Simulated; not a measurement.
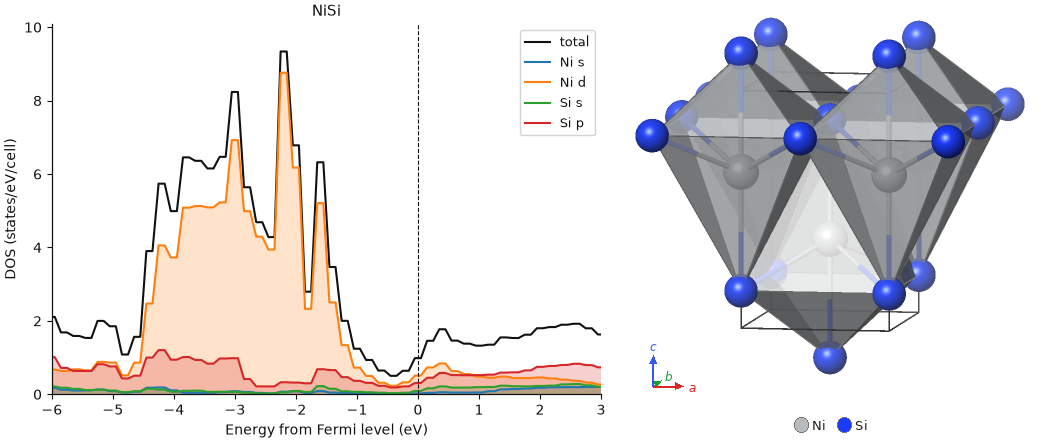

Write a caption that states what the plot shows.

Density of states of NiSi, space group Pmmn, 4 atoms in the cell (a = 2.94 Å, b = 3.28 Å, c = 4.68 Å, α = 90.00°, β = 90.00°, γ = 90.00°), beside the structure. Computed with an electronic-structure code: PBE, all-electron LAPW, collinear spin, ferromagnetic start that ends with little or no moment, no spin-orbit coupling, 9×8×6 k mesh in the self-consistent step, Fermi-Dirac smearing of 0.05 eV. Energies are counted from the Fermi level. The partial curves are projected on atomic shells.

It is a metal. The density of states is about 1 per eV and cell at the Fermi level (mean within 0.1 eV) and changes fast nearby: within 0.3 eV it runs from 0.57 to 1.6 per eV and cell. By projected weight, the states within 0.3 eV of the Fermi level are Ni d (54 %) and Si p (33 %). Over the range shown, the centre of the Ni d weight lies 2.6 eV below the Fermi level, and about 89 % of the shell is filled.

The density of states comes from the program's own step for it, whose mesh and broadening can differ from those of the self-consistent step. The cell is at 7 GPa in this functional. The cell is a database's computed one.

Run time: a run of the calculation behind this (4 atoms in its input) took 36 s on 4 threads of Intel Xeon Platinum 8259CL (Skylake/Cascade Lake), with a peak memory of 0.98 GiB. The command was `dft run input.yaml --threads 4 --pin off --max-ram 12288MiB --backend cpu --events-out ev --progress --plain --runs-dir out`. The host was shared, so the time is rough. The program was a development build.
